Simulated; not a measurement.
Density-of-states calculation of TlS (part 2 of 2)

TlS (4 atoms in the cell); DFT PBE0, scalar-relativistic, plane waves, PAW, no spin polarisation; cutoff 420 eV, 6×6×6 k-mesh, Gaussian smearing of 0.05 eV. The structure derives from a Materials Project entry.

Geometry of the input (Å; fractional positions):
```
2.0118  1.1615  7.2277
-2.0118  1.1615  7.2277
0.0000  -2.3230  7.2277
S  0.7365  0.7365  0.7365
S  0.2635  0.2635  0.2635
Tl 0.0000  0.0000  0.0000
Tl 0.5000  0.5000  0.5000
```

What the program printed, continued:
```
SCF iter   1: F=—  HF=-24695.554892 eV  |F-HF|=—  |Δ(HF+E_count)|=         —  Δρ=2.53e-4  dr2=8.69e-5  ethr=2.22e-5  ⟨swp⟩=2.3  Hψ=1931  notcnv=0
preconditioner: auto → none  [insulator: Δε(μ)=0.578 eV  Ē_g=17.040 eV  σ=0.050 eV  W_gap=1.00  n_scr=28 (ndim 8)  ℏωp=22.7 eV  f_vac=0.005  D(μ)=0.00/eV (n_scr^D=0)]
SCF iter   2: F=—  HF=-24695.554872 eV  |F-HF|=—  |Δ(HF+E_count)|=   2.01e-5  Δρ=2.31e-5  dr2=1.64e-5  ethr=1.76e-7  ⟨swp⟩=3.1  Hψ=1754  notcnv=0
SCF iter   3: F=-24695.554936 eV  HF=-24695.554938 eV  |F-HF|=2.09e-6  |Δ(HF+E_count)|=   6.55e-5  Δρ=6.63e-5  dr2=4.85e-6  ethr=2.87e-9  ⟨swp⟩=5.0  Hψ=2641  notcnv=0
SCF 4 stopped early in 3 iterations: F = -24695.554936 eV  dr2 = 4.85e-6
  Residual-converged pass: ⟨swp⟩=3.0  Hψ=1879  notcnv=0  max |occ|·‖R‖ = 6.6e-6 eV (tolerance 6.7e-6 eV)  dr2=4.85e-6  dr2_onsite=6.57e-7  max |Δocc| = 1.7e-22
hybrid outer 3: dexx = +8.260e-5 eV, tail = 6.70e-5 eV, Δε = 3.11e-1 eV (about 5.50e-2 eV left of the loop's levels), ΔF = 3.71e-2 eV/Å (tail 2.09e-2)
Frozen-core exchange: fock
SCF iter   1: F=—  HF=-24695.554183 eV  |F-HF|=—  |Δ(HF+E_count)|=         —  Δρ=2.57e-5  dr2=2.59e-5  ethr=1.45e-7  ⟨swp⟩=4.9  Hψ=2270  notcnv=0
preconditioner: auto → none  [insulator: Δε(μ)=0.592 eV  Ē_g=17.039 eV  σ=0.050 eV  W_gap=1.00  n_scr=28 (ndim 8)  ℏωp=22.7 eV  f_vac=0.006  D(μ)=0.00/eV (n_scr^D=0)]
SCF iter   2: F=—  HF=-24695.554183 eV  |F-HF|=—  |Δ(HF+E_count)|=   1.58e-7  Δρ=8.64e-6  dr2=2.54e-5  ethr=1.53e-9  ⟨swp⟩=3.0  Hψ=1797  notcnv=0
SCF iter   3: F=—  HF=-24695.554940 eV  |F-HF|=—  |Δ(HF+E_count)|=   7.57e-4  Δρ=1.74e-5  dr2=4.56e-7  ethr=2.16e-10  ⟨swp⟩=5.0  Hψ=2878  notcnv=0
SCF iter   4: F=—  HF=-24695.554940 eV  |F-HF|=—  |Δ(HF+E_count)|=   1.22e-7  Δρ=4.52e-6  dr2=1.26e-7  ethr=2.16e-10  ⟨swp⟩=3.9  Hψ=2230  notcnv=0
SCF iter   5: F=—  HF=-24695.554941 eV  |F-HF|=—  |Δ(HF+E_count)|=   9.74e-7  Δρ=4.47e-6  dr2=2.25e-8  ethr=3.28e-11  ⟨swp⟩=4.8  Hψ=2794  notcnv=0  defer=4
SCF iter   6: F=—  HF=-24695.554941 eV  |F-HF|=—  |Δ(HF+E_count)|=   6.09e-9  Δρ=6.17e-7  dr2=4.02e-9  ethr=3.28e-11  ⟨swp⟩=3.0  Hψ=1707  notcnv=0
Mixer restart at iter 6: flushing history
SCF iter   7: F=—  HF=-24695.554941 eV  |F-HF|=—  |Δ(HF+E_count)|=   1.79e-8  Δρ=8.50e-7  dr2=7.43e-10  ethr=1.53e-12  ⟨swp⟩=4.4  Hψ=2477  notcnv=0  defer=4
SCF iter   8: F=-24695.554941 eV  HF=-24695.554941 eV  |F-HF|=4.37e-11  |Δ(HF+E_count)|=  5.78e-10  Δρ=4.11e-7  dr2=1.25e-10  ethr=1.50e-12  ⟨swp⟩=3.4  Hψ=1732  notcnv=0  defer=9
SCF 5 converged in 8 iterations: F = -24695.554941 eV  dr2 = 1.25e-10
  Residual-converged pass: ⟨swp⟩=3.0  Hψ=1965  notcnv=0  max |occ|·‖R‖ = 2.7e-7 eV (tolerance 2.7e-7 eV)  dr2=1.27e-10  dr2_onsite=1.21e-11  max |Δocc| = 6.9e-26
```

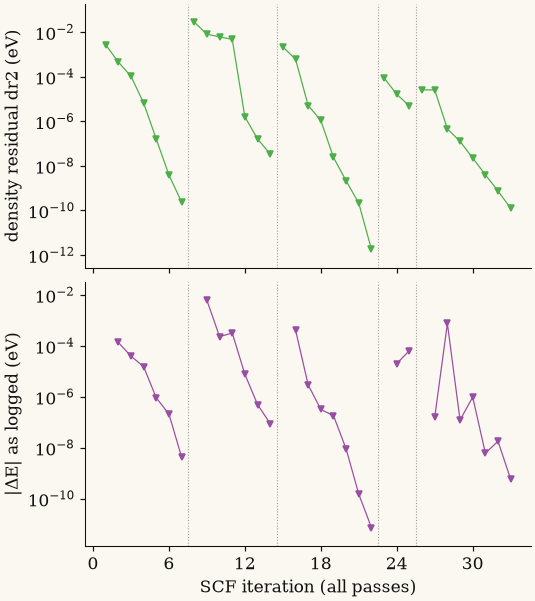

Fig. 1: Convergence of the self-consistent field: density residual dr2 and size of the energy change against the SCF iteration. The run starts with a semilocal functional; after that each stretch between dotted lines is one SCF of the hybrid functional between two exact rebuilds of the exchange operator by the outer loop. Early passes are stopped at a loose threshold. The 5 passes take 3 to 8 iterations each, 33 in all.

```
hybrid outer 4: dexx = +2.589e-7 eV, tail = 4.66e-9 eV, Δε = 1.29e-3 eV (about 8.28e-5 eV left of the loop's levels), ΔF = 3.39e-3 eV/Å (tail 2.17e-4)
hybrid SCF converged: 4 outer / 26 inner (+7 warm-up), last move |dexx| = 2.59e-7 eV, tail = 4.66e-9 eV
Stability not checked: this state was not tested for a lower state beside it, because the functional holds exact exchange (a hybrid, or Hartree-Fock), whose exchange loop this test does not read (fock_operator; see scf.lower_state_search)
Free energy (F): -24695.554941 eV
Frozen-core exchange: fock
Harris-Foulkes:  -24695.554941 eV  (|F-HF|=4.37e-11)
Internal energy: -24695.554941 eV  (E = F + TS)
E sigma→0 (E₀):  -24695.554941 eV
Fermi energy:    7.406831 eV
--- Per-component energies (eV) ---
  E_band       = -90.431263
  E_kinetic    = 883.966309
  E_local      = -2185.693145  (includes V_loc(G=0)·N_el)
  E_nonlocal   = 691.494344
  E_hartree    = 806.529795
  E_xc         = -501.448940
  E_vxc        = -351.192628  (∫ρ·V_xc dr)
  E_exx        = -93.642428  (= α·E_x^exact, valence–valence)
  E_paw        = -21596.265680  (= ΣΔE_a)
  E_vpaw       = -554.780937  (= ΣTr[D̂ρ^β])
  E_aug_tail   = 0.000073  (compensation charges beyond the density's cutoff)
  E_ewald      = -2701.403362
  E_core_change = 0.908093  (= ΣΔE_core)
  E_smearing   = -0.000000  (= −TS)
  E_closure    = -0.000000  (closes the sum)
  Σ components = -24695.554941   (vs F -24695.554941, Δ=0.00e0)
--- Forces (eV/Å), atoms counted from 1 ---
  atom   1  S     -0.00000000    -0.00000000    -0.43720725
  atom   2  S      0.00000000     0.00000000     0.43720725
  atom   3  Tl     0.00000000    -0.00000000    -0.00000000
  atom   4  Tl    -0.00000000     0.00000000     0.00000000
  max |Σ_I F_I| component: 2.52e-29 eV/Å
--- Stress (GPa, compression-positive) ---
       -1.176863       0.000000      -0.000000
        0.000000      -1.176863       0.000000
       -0.000000       0.000000      -0.649788
  P = ⅓ Tr σ = -1.0012 GPa (-10.012 kbar)
--- Band table (eV; the first three rows and the last of 32) ---
  k-point 0: bands = ["-7.8736", "-6.6809", "-6.0604", "-6.0604", "-5.9283", "-5.8368", "-5.8368", "-5.3517", "-5.3517", "-5.3072", "-5.2420", "-5.2420", "-0.7443", "3.2272", "4.6230", "5.1304", "5.1304", "5.7510", "5.7510", "10.1092", "10.5221", "12.8203", "12.8203", "15.4255", "16.2273", "16.3610", "16.3610", "16.8495", "16.8495", "18.1577"]
  k-point 1: bands = ["-7.6583", "-7.0139", "-6.0339", "-5.9073", "-5.8743", "-5.8283", "-5.6587", "-5.3455", "-5.3182", "-5.2795", "-5.2480", "-5.1632", "-0.4015", "2.0978", "4.1897", "4.8479", "4.8605", "5.5935", "6.1687", "9.2164", "11.5652", "13.1932", "13.3625", "13.8978", "14.9412", "15.2305", "15.6539", "17.0610", "18.1083", "18.3825"]
  k-point 2: bands = ["-7.4405", "-7.0624", "-6.0057", "-5.9214", "-5.8274", "-5.7829", "-5.4230", "-5.3479", "-5.2761", "-5.2340", "-5.2154", "-4.8028", "0.2100", "0.9942", "2.6126", "4.3105", "4.7150", "5.3528", "6.2028", "8.4438", "11.1324", "12.5451", "13.8164", "14.0927", "14.7316", "14.9247", "15.2382", "17.3475", "18.3913", "19.1038"]
  k-point 31: bands = ["-7.7330", "-6.9250", "-6.0584", "-6.0584", "-5.9135", "-5.8350", "-5.8350", "-5.3543", "-5.3543", "-5.3069", "-5.2442", "-5.2442", "0.4194", "0.9994", "5.2341", "5.2341", "5.6225", "5.6225", "7.1123", "8.1703", "11.6642", "13.5283", "13.7225", "13.7225", "14.4521", "14.4521", "17.1764", "17.2356", "17.5784", "17.5784"]
--- Löwdin populations: 4 sites ---
  site symbol       q [e]
     0      S      6.2959
     1      S      6.2959
     2     Tl     12.5693
     3     Tl     12.7541
  spilling = 0.002233 (of n_electrons = 38.000000)
```

File populations.tsv:
```
# site	symbol	l	j	q
# orbitals = lowdin
# n_electrons = 38.000000
# spilling = 0.002233
0	S	0_3S	-	1.722673
0	S	1_3P	-	4.573207
1	S	0_3S	-	1.722673
1	S	1_3P	-	4.573207
2	Tl	0_6S	-	1.157850
2	Tl	1_6P	-	1.424356
2	Tl	2_5D	-	9.987072
3	Tl	0_6S	-	1.834734
3	Tl	1_6P	-	0.928892
3	Tl	2_5D	-	9.990481
```

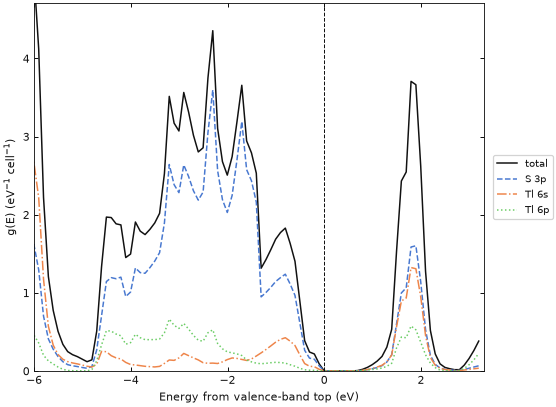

Fig. 2: Density of states (projected on Löwdin-orthogonalised atomic shells), with energies from the valence-band top. There is a gap of 0.59 eV on the k-point mesh.

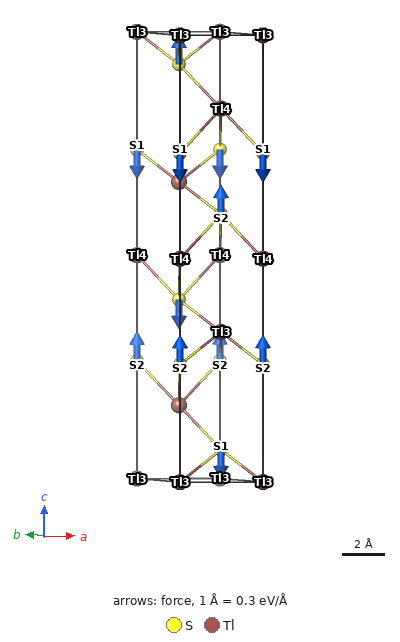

Fig. 3: Forces on the atoms as blue arrows (ball-and-stick view of the cell 3 times as large as that of the calculation, set on its symmetry axes, seen at an oblique angle; atoms are numbered from 1 in the order of the input). The largest act on S1, S2 (0.44 eV/Å). The geometry is not a stationary point of this energy.

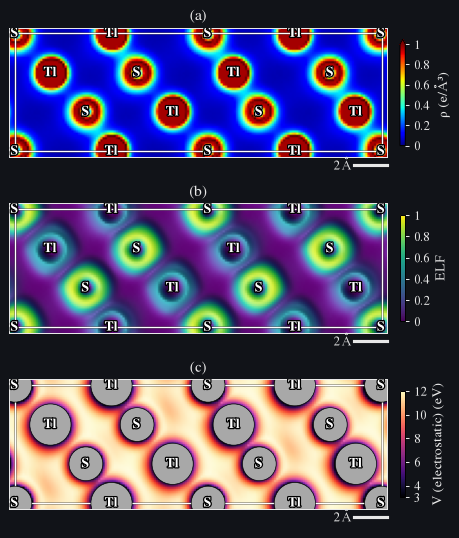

Fig. 4: (a) valence charge density (pseudo); (b) ELF; (c) electrostatic potential energy of an electron on the (110) plane of the conventional cell. Grey discs, where drawn, cover atomic cores. Tl–S (2.77 Å): ρ is about 0.31 e/Å³ halfway; the ELF peaks at about 0.85 in the valence shell of S, 0.8 Å from its nucleus, and drops to about 0.20 between the two atoms. Away from the nuclei the density in this plane falls to 0.01 e/Å³ at its lowest. Outside the cores the potential energy rises away from the atoms and is highest about 2.3 Å from the nearest atoms; outside the discs it spans about 8 eV, and its zero is arbitrary. In a PAW calculation such maps are meaningful between the atoms, not at the nuclei.

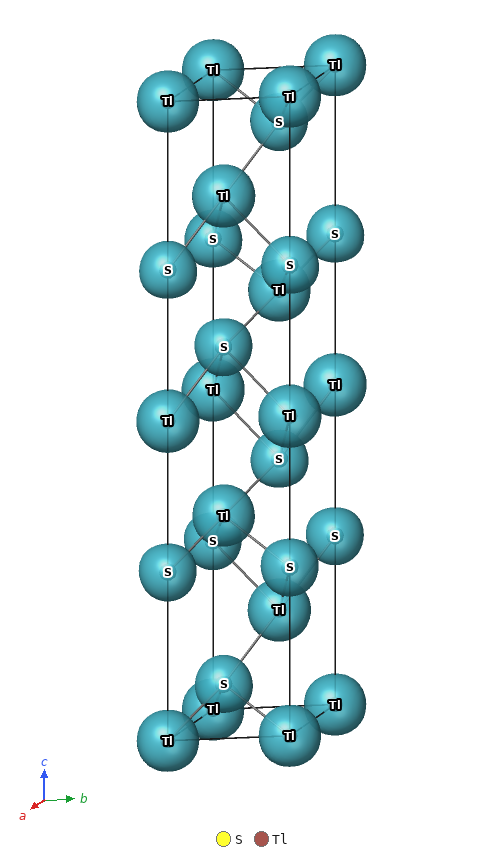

Fig. 5: Isosurface of the valence pseudo-density at 0.6 e/Å³ (cyan), seen slightly off an axis. Sticks mark near contacts. The outline is the cell set on symmetry axes. At this value the density breaks into separate islands; it holds about 65 % of the electrons treated as valence (semicore included). It is pinched off along the Tl–S (2.77 Å) and Tl–S (3.13 Å) contacts. On the grid the lowest density along these lines, outside the cores, is 0.31 e/Å³ (Tl–S, 2.77 Å) and 0.15 e/Å³ (Tl–S, 3.13 Å).

Run time: the PBE0 single point behind this (4 atoms in its input) took 1.7 min of wall time on 4 threads of Arm Neoverse V1, with a peak memory of 3.9 GiB. Command: `dft run input.yaml --threads 4 --pin off --max-ram 8192MiB --backend cpu --events-out ev --progress --plain --runs-dir out`. The host was shared, so the time is rough. The program was a development build.
